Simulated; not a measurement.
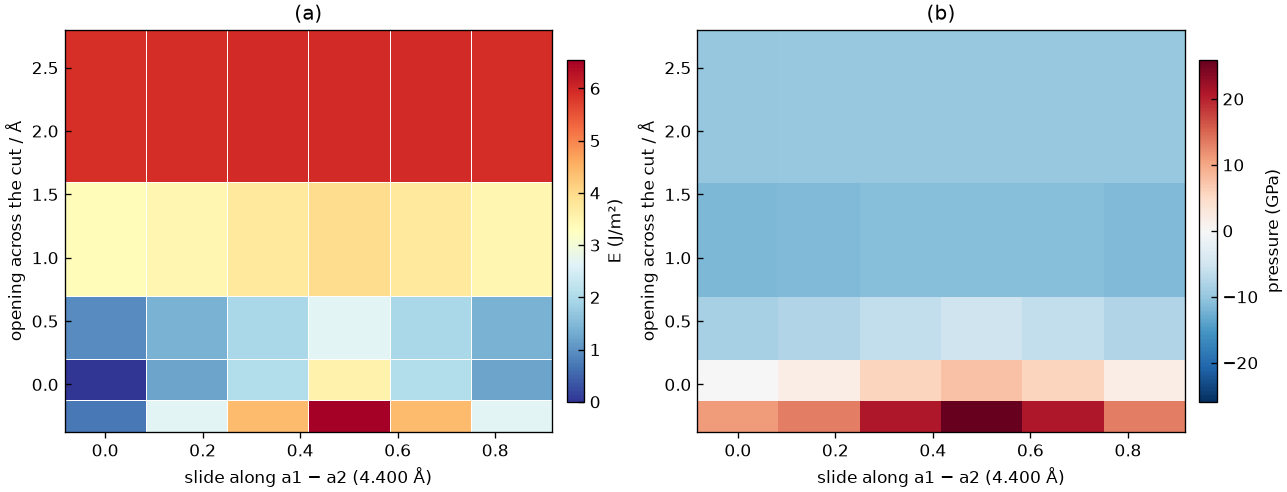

Mo (Im-3m, No. 229; 4 atoms in the cell). Rigid slide and opening across a plane, one cut a cell; the plane is (0 1 1) of the conventional cell. The first coordinate is: slide along a1 − a2 (4.400 Å); the second: opening across the cut. Nothing is relaxed (rigid halves). Grid: 6 × 5 points; 20 points were computed and 10 follow by symmetry. Points are written as (first, second). Energies are in J/m², from the lowest grid point. These are results of DFT LDA, scalar-relativistic, plane waves, PAW, not measurements. Settings: cutoff 420 eV, k-mesh 17×17×5 in the order of the run's cell vectors, gaussian smearing 0.15 eV, no spin polarisation.

Panel (a) is the energy; panel (b) is the computed pressure, in GPa.

The picture shows one coloured cell a grid point.

### How does the pressure vary over the map, and what is it at the lowest grid point?

It runs from −11.7 GPa at (0.000, 1.00 Å) to 25.9 GPa at (0.500, −0.25 Å). At the lowest grid point, (0.000, 0.00 Å), it is 0.1 GPa.

PAW datasets: the set soft_1.

The run behind this (4 atoms in its input) needed 16 min (wall time) on 2 threads of Arm Neoverse N1. The command was `dft run input.yaml --threads 2 --pin off --max-ram 4096MiB --backend cpu --events-out ev --progress --plain --runs-dir out`. The host was shared with other jobs. The program was a development build.
